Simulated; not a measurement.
# Geometry relaxation of TiO2 (part 1 of 3)

TiO2 (slab, 24 atoms in the cell), computed with DFT PBE, scalar-relativistic, plane waves, PAW, no spin polarisation.

The structure derives from a Materials Project entry. It belongs to a series of runs on one base structure; here: (1 0 1) slab, atoms relaxed.

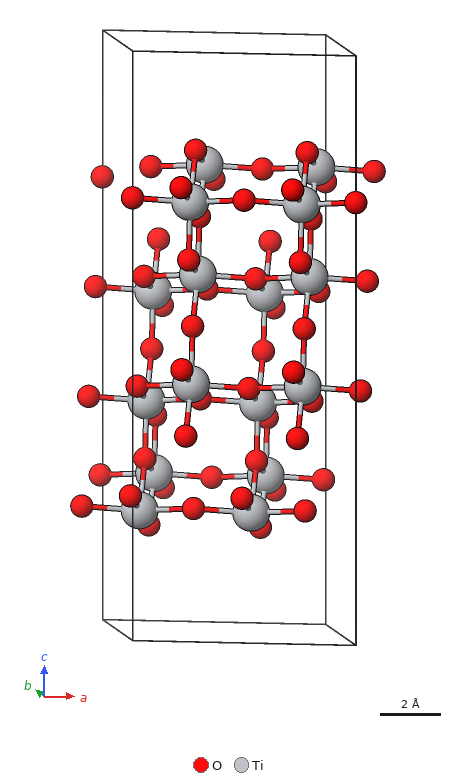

Fig. 1: The structure as given in the input (ball-and-stick view of the 2 × 1 repeat of the cell, with the vacuum cut short, seen slightly off an axis; bonded neighbours outside the cell are drawn too). Near neighbours in the crystal (not all of them lie inside the picture): O has 2 Ti at 1.95 to 2.00 Å; Ti has 5 O at 1.95 to 2.00 Å; O has 3 Ti at 1.95 to 2.00 Å; Ti has 6 O at 1.95 to 2.00 Å.

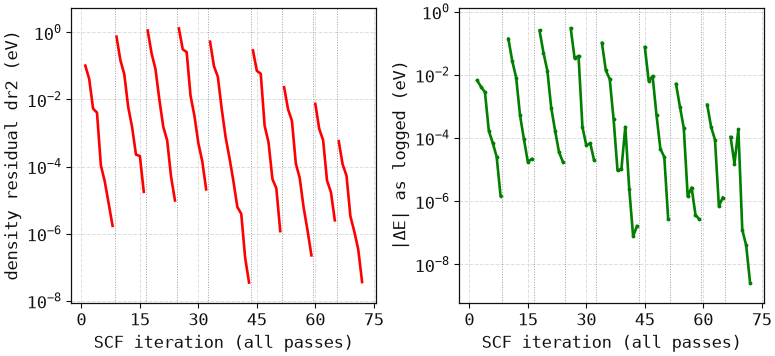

Fig. 2: Convergence of the self-consistent field: density residual dr2 and size of the energy change against the SCF iteration. The dotted lines part the SCF passes of the relaxation: geometry steps, rejected trials and re-solves on a re-selected basis. The 9 passes take 6 to 11 iterations each, 72 in all.

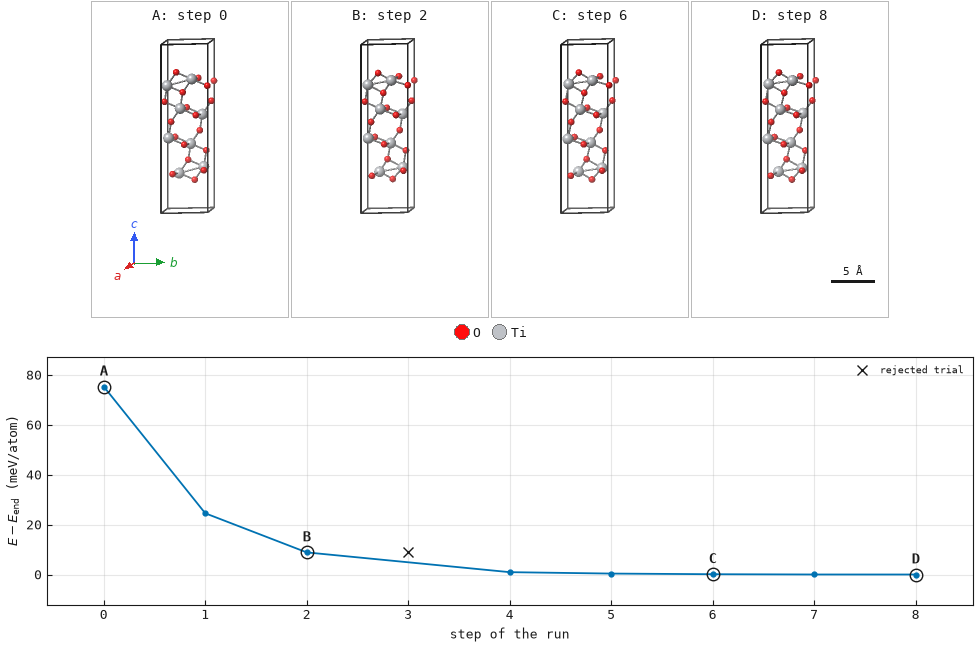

Fig. 3: Frames of the relaxation (ball-and-stick view of the cell of the calculation, with the vacuum cut short, seen slightly off an axis) above the curves, on which the letters mark them (the first geometry is step 0 here and step 1 in the log).

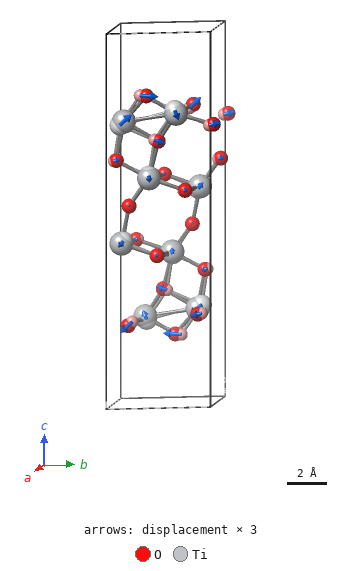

Fig. 4: Start (faint) and end (solid) with the displacements as blue arrows, magnified 3 times (ball-and-stick view of the cell of the calculation, with the vacuum cut short, seen slightly off an axis). The largest moves, 0.33 Å, are those of O1 and O24. By element the largest moves are O 0.33 Å, Ti 0.30 Å. The cell stays as it was. Distances before and after: Ti20–Ti23 3.080 → 2.854 Å, O18–Ti20 1.946 → 2.130 Å, O19–Ti23 1.946 → 1.779 Å, O1–Ti2 2.002 → 1.837 Å. Among the angles that change: O1–Ti2–O4 180.0° → 164.9°, O4–Ti2–Ti5 141.9° → 155.8°, O3–Ti2–O6 92.7° → 104.0°. After 8 geometry steps the energy has fallen by 75.3 meV per atom. Largest force component: 3.7 eV/Å at the start, 0.0096 eV/Å at the end. The line search rejected the trial step at point 3 (counted from 0) and went back. (Atoms are counted from 1 in the order of the input.)

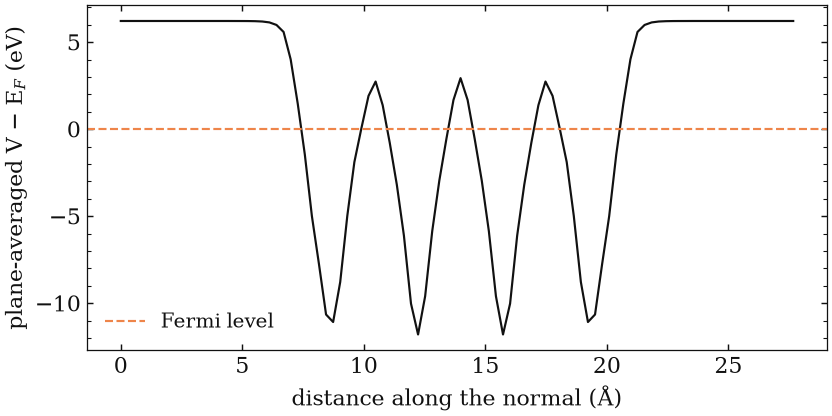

Fig. 5: Plane average of the electrostatic potential energy of an electron across the cell, from the Fermi level. The vacuum level lies 6.21 eV above the Fermi level.

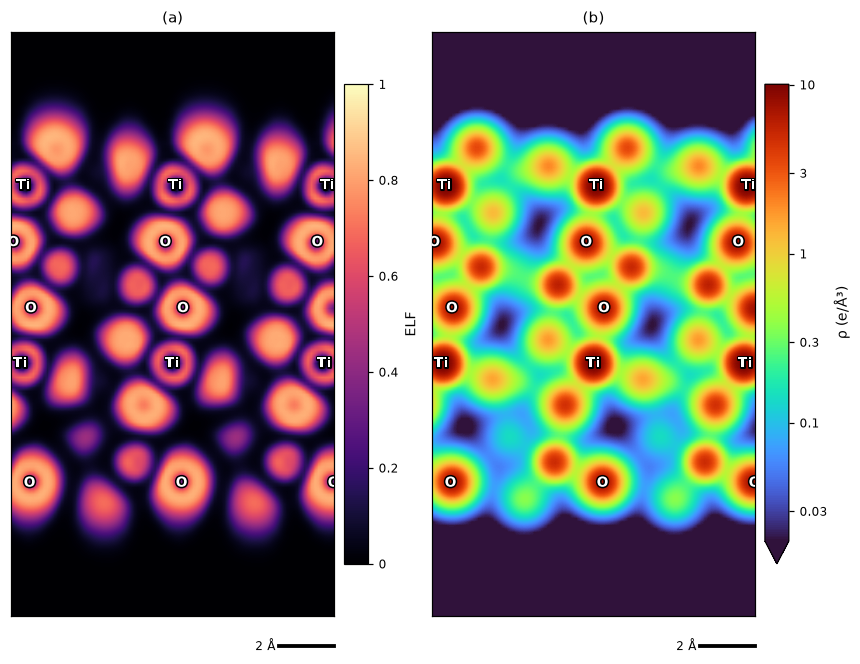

Fig. 6: (a) electron localisation function; (b) valence pseudo-density on the (100) plane of the calculation cell, a cut from vacuum to vacuum. Atoms in the plane: O and Ti. Ti–O (2.05 Å): ρ is about 0.54 e/Å³ halfway; the ELF is about 0.20 at the midpoint. The density dies away to nearly zero in the vacuum. The strong features right at Ti lie inside the PAW spheres (semicore, d or f shells) and say nothing about bonding. The fields are those of the smooth PAW valence density.

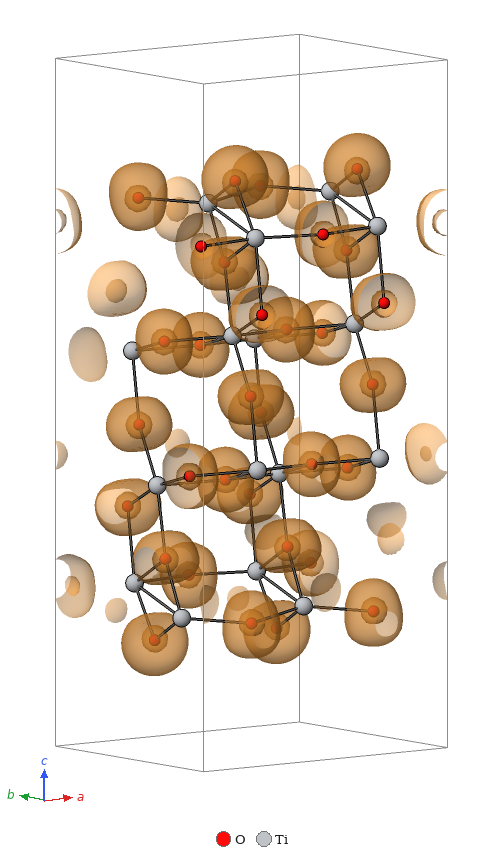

Fig. 7: Isosurface of the ELF at 0.7 (orange), seen at an oblique angle. Only the valence region is drawn (cores and ρ < 0.01 e/Å³ removed). Sticks mark near contacts. Counts are for one cell; the picture repeats the cell along the surface.  Values along some short contacts: Ti–O (1.78 Å): the ELF is about 0.30 at the midpoint. Ti–Ti (2.85 Å): the ELF is about 0.15 at the midpoint.

The input and output of the run follow.

The input
```yaml
crystal:
  lattice:
    - [3.7991999862, 0.0, 0.0]
    - [-1.8995999931, 5.2076915665, 0.0]
    - [0.0, 0.0, 27.9574711214]
  atoms:
    - { symbol: O, position: [0.3120637019, 0.6241274039, 0.2682646069] }
    - { symbol: Ti, position: [0.1330557997, 0.2661115994, 0.2943904852] }
    - { symbol: O, position: [0.5953276519, 0.1906553037, 0.2998968399] }
    - { symbol: O, position: [0.9540478975, 0.9080957949, 0.3205163636] }
    - { symbol: Ti, position: [0.4163197496, 0.8326394992, 0.3260227183] }
    - { symbol: O, position: [0.2373118474, 0.4746236948, 0.3521485966] }
    - { symbol: O, position: [0.4451195016, 0.8902390032, 0.394793539] }
    - { symbol: Ti, position: [0.2661115994, 0.5322231988, 0.4209194174] }
    - { symbol: O, position: [0.7283834515, 0.4567669031, 0.4264257721] }
    - { symbol: O, position: [0.0871036972, 0.1742073943, 0.4470452958] }
    - { symbol: Ti, position: [0.5493755493, 0.0987510986, 0.4525516504] }
    - { symbol: O, position: [0.3703676471, 0.7407352942, 0.4786775288] }
    - { symbol: O, position: [0.5781753013, 0.1563506026, 0.5213224712] }
    - { symbol: Ti, position: [0.3991673991, 0.7983347982, 0.5474483496] }
    - { symbol: O, position: [0.8614392512, 0.7228785025, 0.5529547042] }
    - { symbol: O, position: [0.2201594969, 0.4403189937, 0.5735742279] }
    - { symbol: Ti, position: [0.682431349, 0.364862698, 0.5790805826] }
    - { symbol: O, position: [0.5034234468, 0.0068468936, 0.605206461] }
    - { symbol: O, position: [0.711231101, 0.422462202, 0.6478514034] }
    - { symbol: Ti, position: [0.5322231988, 0.0644463976, 0.6739772817] }
    - { symbol: O, position: [0.9944950509, 0.9889901019, 0.6794836364] }
    - { symbol: O, position: [0.3532152966, 0.7064305931, 0.7001031601] }
    - { symbol: Ti, position: [0.8154871487, 0.6309742974, 0.7056095148] }
    - { symbol: O, position: [0.6364792465, 0.272958493, 0.7317353931] }
basis:
  ecutwfc: 420
kpoints:
  mp_grid: { grid: [8, 5, 1] }
hamiltonian:
  xc: pbe
scf:
  occupations: { method: gaussian, width: 0.05 }
output:
  forces: true
  eigenvalues: true
  write_density: true
  write_potential: true
  elf: true
  volumetric_format: npy
relax:
  adjacent_minimum: "off"
  f_tol: 0.02
  max_steps: 60
efield:
  axis: 3
  dipole_correction: true
  ramp_width: 0.04
```

Launched with:
```bash
dft run input.yaml --threads 4 --pin off --max-ram 8192MiB --backend cpu --events-out ev --progress --plain --runs-dir out
```

The program's output
```
Warning: crystal.symmetry: narrowed to the stabiliser of the k-point mesh — unitary ops 2 → 1; excluded 1 operation that carries a point of the 8×5×1 mesh (shift [0, 0, 0]) off the mesh (the run samples exactly the mesh kpoints.mp_grid names, as under crystal.symmetry.detect: false, and its converged state has the mesh's symmetry, not the crystal's; ε∞, the Born charges and the force constants of a linear response (`dielectric:` by the response, `phonons.method: dfpt`) are averaged over those of the crystal's operations that the state keeps within a tolerance, where `mesh_tensors`, `unaveraged_element` or `gamma_mean_max_change_ev_ang2` stands beside them; a row that `dielectric.field_direction` solves alone is averaged likewise, with nothing beside; a Γ-centred mesh of equal divisions is mapped onto itself by every operation and keeps the whole group, as does a half-shifted one under kpoints.further_shifts: images)
Engine: dft, x86_64-unknown-linux-gnu
Pseudopotentials: kind: paw
Pseudopotential: O, paw, valence charge 6, recommended cutoff 420 eV (normal), O.paw
Pseudopotential: Ti, paw, valence charge 12, recommended cutoff 420 eV (normal), Ti.paw
Functional definition: PBE
  parameter kappa = 0.804
  parameter beta = 0.06672455060314922
  exchange = pbe_x(kappa = kappa, mu = beta*pi^2/3)
  correlation = pbe_c(beta = beta)
Crystal: 24 atoms, lattice volume = 553.140 Å³
Basis set: ecut = 420 eV, 10843 PW (Γ), exchange–correlation on 54×80×384 points (8 copies of the dense FFT grid, shifted against one another)
Bands: 120, of which v1, the nominal top of the filled ones, is band 96 counted from 1 (95 counted from 0)
Symmetry: 1 space group operations
k-points: 21 of 40 (time reversal used)
Non-local potential: O, projectors of the file, l = 0: 2, l = 1: 2, l = 2: 1
Non-local potential: Ti, projectors of the file, l = 0: 3, l = 1: 2, l = 2: 3, l = 3: 1
PAW form: soft (Blöchl's): semilocal exchange-correlation on the pseudo side does not see the compensation charge
PAW one-centre angular grid: O, 110 points (default); XC on 64 Gauss nodes
PAW one-centre angular grid: Ti, 590 points (default); XC on 64 Gauss nodes
Initial density: superposition of atomic densities (neutral atoms: chi_scale 0, normalization atom), corrected by the library's trained network
Initial wavefunctions: pseudopotential atomic-orbital guess
Functional: x = pbe(κ = 0.804, μ = 0.2195149727645171), c = pbe(β = 0.06672455060314922)
SCF iter   1: F=—  HF=-29107.076731 eV  |F-HF|=—  |Δ(HF+E_count)|=         —  Δρ=3.94e-3  dr2=1.02e-1  ethr=1.77e-3  p=-0.000 e·Å  D=-2.28e-12 V/Å  ΔV_dip=0.00 eV  dr2_dipole=8.67e-9  V_vac-E_F(+/−)=5.80/5.80 eV  ⟨swp⟩=5.2  Hψ=9665  notcnv=0  defer=1
efield: sawtooth ramp at fractional position 0.9800 (placed from the atoms, in the widest stretch of the axis that holds none; the zero of the levels goes with the place), width 0.0400; the density the first Hamiltonian is built on has a dipole p = -0.000 e·Å; the dipole correction subtracts the counter field D = -2.28e-12 V/Å, which shifts the + side's vacuum level by +0.00 eV against the − side's; the planar-averaged density in the ramp window peaks in size at 5.0e-6 e/Å³
preconditioner: auto → Resta (q_TF=auto, 2.287 Å⁻¹)  ε∞=4.7  [insulator: Δε(μ)=1.837 eV  Ē_g=9.303 eV  σ=0.050 eV  W_gap=1.00  n_scr=106 (ndim 8)  ℏωp=17.9 eV  f_vac=0.483  D(μ)=0.00/eV (n_scr^D=0)  ε∞_Penn≈4.7  vacuum switching on, ρ_ref=6.3e-3 e/Å³]
SCF iter   2: F=—  HF=-29107.083365 eV  |F-HF|=—  |Δ(HF+E_count)|=   6.63e-3  Δρ=2.99e-3  dr2=4.09e-2  ethr=5.29e-5  p=0.000 e·Å  D=7.81e-6 V/Å  ΔV_dip=-0.00 eV  dr2_dipole=4.11e-9  V_vac-E_F(+/−)=5.79/5.79 eV  ⟨swp⟩=2.0  Hψ=4116  notcnv=0  defer=374
SCF iter   3: F=—  HF=-29107.079179 eV  |F-HF|=—  |Δ(HF+E_count)|=   4.19e-3  Δρ=1.21e-3  dr2=5.32e-3  ethr=2.13e-5  p=0.000 e·Å  D=4.32e-6 V/Å  ΔV_dip=-0.00 eV  dr2_dipole=1.14e-9  V_vac-E_F(+/−)=5.78/5.78 eV  ⟨swp⟩=2.0  Hψ=3309  notcnv=0  defer=374
SCF iter   4: F=—  HF=-29107.081990 eV  |F-HF|=—  |Δ(HF+E_count)|=   2.81e-3  Δρ=8.26e-4  dr2=4.05e-3  ethr=2.77e-6  p=-0.000 e·Å  D=-1.37e-6 V/Å  ΔV_dip=0.00 eV  dr2_dipole=3.98e-10  V_vac-E_F(+/−)=5.78/5.78 eV  ⟨swp⟩=2.0  Hψ=3536  notcnv=0  defer=356
SCF iter   5: F=—  HF=-29107.081824 eV  |F-HF|=—  |Δ(HF+E_count)|=   1.66e-4  Δρ=1.50e-4  dr2=1.07e-4  ethr=2.11e-6  p=-0.000 e·Å  D=-1.24e-6 V/Å  ΔV_dip=0.00 eV  dr2_dipole=1.80e-10  V_vac-E_F(+/−)=5.77/5.77 eV  ⟨swp⟩=2.0  Hψ=3228  notcnv=0  defer=357
SCF iter   6: F=—  HF=-29107.081893 eV  |F-HF|=—  |Δ(HF+E_count)|=   6.96e-5  Δρ=8.17e-5  dr2=3.58e-5  ethr=5.57e-8  p=0.000 e·Å  D=1.07e-7 V/Å  ΔV_dip=-0.00 eV  dr2_dipole=2.18e-14  V_vac-E_F(+/−)=5.77/5.77 eV  ⟨swp⟩=2.0  Hψ=3221  notcnv=0  defer=357
iter 7 did not close the SCF: its close was put off until two iterations running show no level that it waits for move by more than its bar (scf_convergence_deferred on its scf_iter line)
SCF iter   7: F=-29107.081917 eV  HF=-29107.081919 eV  |F-HF|=1.59e-6  |Δ(HF+E_count)|=   2.56e-5  Δρ=3.93e-5  dr2=7.85e-6  ethr=5.21e-9  p=0.000 e·Å  D=7.01e-7 V/Å  ΔV_dip=-0.00 eV  dr2_dipole=4.87e-11  V_vac-E_F(+/−)=5.77/5.77 eV  ⟨swp⟩=16.5  Hψ=23336  notcnv=0
SCF iter   8: F=-29107.081921 eV  HF=-29107.081920 eV  |F-HF|=2.45e-7  |Δ(HF+E_count)|=   1.48e-6  Δρ=1.78e-5  dr2=1.70e-6  ethr=4.09e-9  p=0.000 e·Å  D=8.59e-8 V/Å  ΔV_dip=-0.00 eV  dr2_dipole=2.30e-12  V_vac-E_F(+/−)=5.77/5.77 eV  ⟨swp⟩=9.6  Hψ=19647  notcnv=0
SCF 1 converged in 8 iterations: F = -29107.081921 eV  dr2 = 1.70e-6
  greatest PAW one-centre occupation: 0.999 electrons in one spin orbital (limit 2), on the Ti atom at site 16 (counted from 0), in its partial waves of l = 0
relax step   1: F+E_penalty+E_count = -29107.08192057 eV  Δ(F+E_penalty+E_count) = +0.000e0 eV  max|allowed force component| = 3.719e0 eV/Å  Δτ_max = 0.0000 Å  (8 SCF iters, dr2 threshold 1.00e-5 eV, accepted)
Initial density: handed on by an earlier stage of this run
Initial wavefunctions: those handed on with the density
iter 1 solved again at ethr=3.90e-4 eV; its pass at ethr=3.10e-3 eV (dr2=7.49e-1 eV) is discarded
```

Time and hardware: the PBE relaxation behind this (24 atoms in its input) needed 9.8 min (wall time) on 4 threads of Intel Xeon Platinum 8488C (Sapphire Rapids), with a peak memory of 2.2 GiB. The host was shared with other jobs. The program was a development build.
